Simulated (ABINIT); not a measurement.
This input was run:

```
ndtset 2

pp_dirpath "./"
pseudos "Zr.upf, Se.upf"

acell 3.798 3.798 6.192 Angstrom
rprim
     1.0000000000     0.0000000000     0.0000000000
    -0.5000000000     0.8660254038     0.0000000000
     0.0000000000     0.0000000000     1.0000000000
ntypat 2
znucl 40 34
natom 3
typat 1 2 2
xred
     0.0000000000     0.0000000000     0.0000000000
     0.6666666667     0.3333333333     0.7500000000
     0.3333333333     0.6666666667     0.2500000000

ecut 43.0

ixc 11

occopt 3
tsmear 0.05 eV

nstep 100

iomode 3
prtwf 0
prteig 0
prtebands 0
enunit 1
prtden1 1

kptopt1 1
ngkpt1 6 6 4
nshiftk1 1
shiftk1 0.0 0.0 0.0
nband1 27
tolvrs1 1.0e-10

iscf2 -2
getden2 1
nband2 33
nbdbuf2 4
tolwfr2 1.0e-11
kptopt2 -7
ndivsm2 5
prteig2 1
prtvol2 -3
kptbounds2
     0.0000000000     0.0000000000     0.0000000000
     0.5000000000     0.0000000000     0.0000000000
     0.3333333333     0.3333333333     0.0000000000
     0.0000000000     0.0000000000     0.0000000000
     0.0000000000     0.0000000000     0.5000000000
     0.5000000000     0.0000000000     0.5000000000
     0.3333333333     0.3333333333     0.5000000000
     0.0000000000     0.0000000000     0.5000000000
```

System: CdI2-type ZrSe2, space group P-3m1 (No. 164), 3 atoms in the cell.

Computed with ABINIT 10.8.3 (patched build): PBE, PseudoDojo NC SR PBE v0.5 standard, no spin polarisation, no spin-orbit coupling, 6×6×4 k mesh, 1170 eV cutoff, Fermi-Dirac smearing of 0.05 eV.

What does the calculation give for the electronic structure? The path is Γ–M–K–Γ–A–L–H–A.

A semiconductor. The gap along this path is 0.35 eV and indirect, from the valence-band top between Γ and M to the conduction-band bottom at L; the smallest direct gap is 1.03 eV, at Γ. At Γ the top valence band lies only 0.01 eV lower. The top valence band spans 2.0 eV and the lowest conduction band 1.4 eV. The direct gaps are 3.75 eV at H, 3.43 eV at K and 1.23 eV at A.

Spin-orbit coupling is left out, which matters for Se. LDA, GGA and most meta-GGA functionals understate gaps.

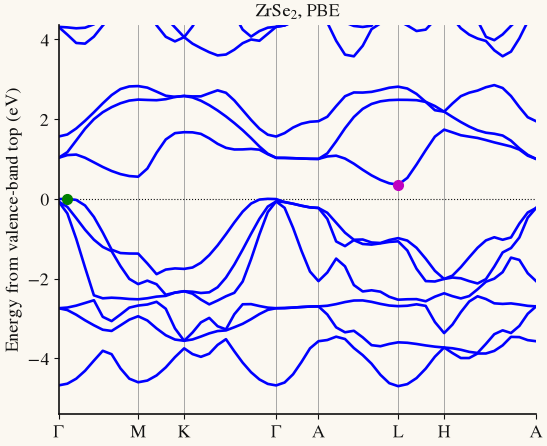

Band structure. Energies are counted from the top of the valence band. The path runs straight from each named point to the next.

The PBE band structure behind this (3 atoms in its input) took 8.1 min of wall time on one thread of Arm Neoverse V2. Command: `abinit run.abi > log 2>&1`. The host was shared with other jobs, which can slow a run.
